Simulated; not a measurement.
```cif
data_structure
_symmetry_space_group_name_H-M 'P 1'
_symmetry_Int_Tables_number 1
_cell_length_a 4.2250
_cell_length_b 4.2250
_cell_length_c 5.9621
_cell_angle_alpha 90.000
_cell_angle_beta 90.000
_cell_angle_gamma 90.000
_cell_volume 106.43
loop_
_atom_site_label
_atom_site_type_symbol
_atom_site_fract_x
_atom_site_fract_y
_atom_site_fract_z
_atom_site_occupancy
In1 In 0.00000 0.00000 0.50000 1
As1 As 0.00000 0.50000 0.23152 1
As2 As 0.50000 0.00000 0.76847 1
Ga1 Ga 0.50000 0.50000 0.00000 1
```

Space group P-4m2; a structure from a database of computed crystals, not necessarily the ambient phase; computed pressure about −4 GPa in this cell.

Level of theory: Kohn-Sham DFT of a periodic cell, LDA, built-in PAW.

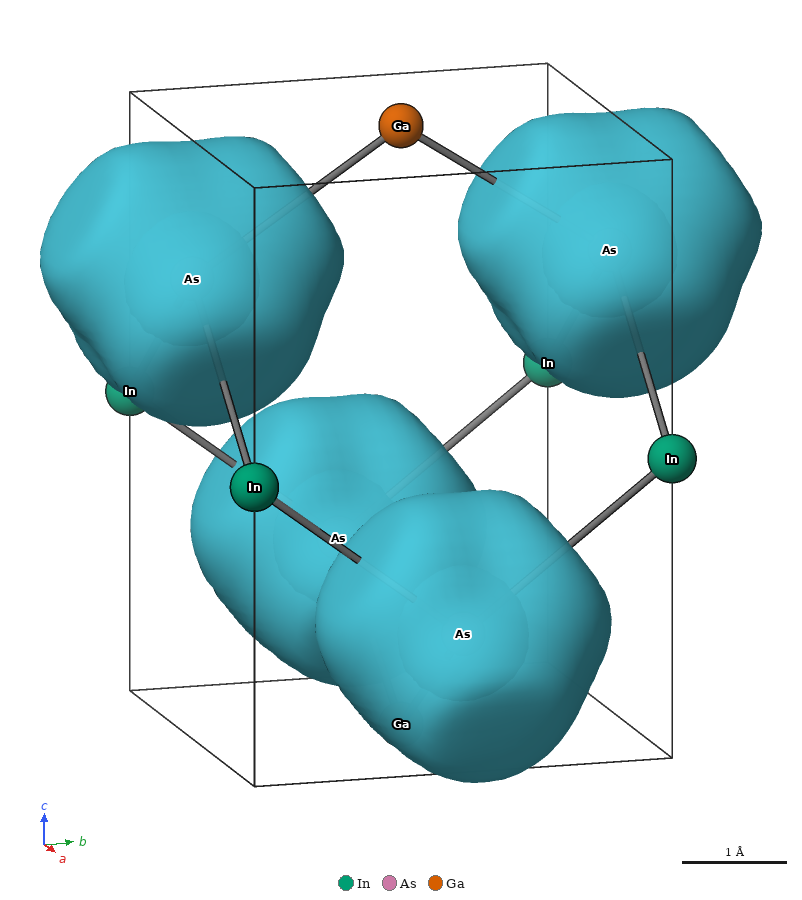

InGaAs2. Isosurface of the electron localisation function at 0.55 (cyan), seen slightly off an axis. Only the valence region is drawn (cores and ρ < 0.01 e/Å³ removed). Sticks mark near contacts.

Core electrons are frozen (PAW), and the valence fields are smoothed inside the atomic spheres.

### Describe the localisation domains.

The surface consists of two regions on As in which the atom's valence shell and bonds are merged, counted in one cell of 4 atoms. Regions shared between cells count once. Along the contacts the grid gives the following. Ga–As (2.52 Å): the ELF peaks at about 0.75 between the atoms. In–As (2.65 Å): the ELF peaks at about 0.75 between the atoms.

Time and hardware: the run behind this (4 atoms in its input) took 8.6 s of wall time on 2 threads of Arm Neoverse V1, with a peak memory of 0.4 GiB. Launch command: `dft run input.yaml --threads 2 --pin off --max-ram 5632MiB --backend cpu --events-out ev --progress --plain --runs-dir out`. The host was shared, so the time is rough. The program was a development build.
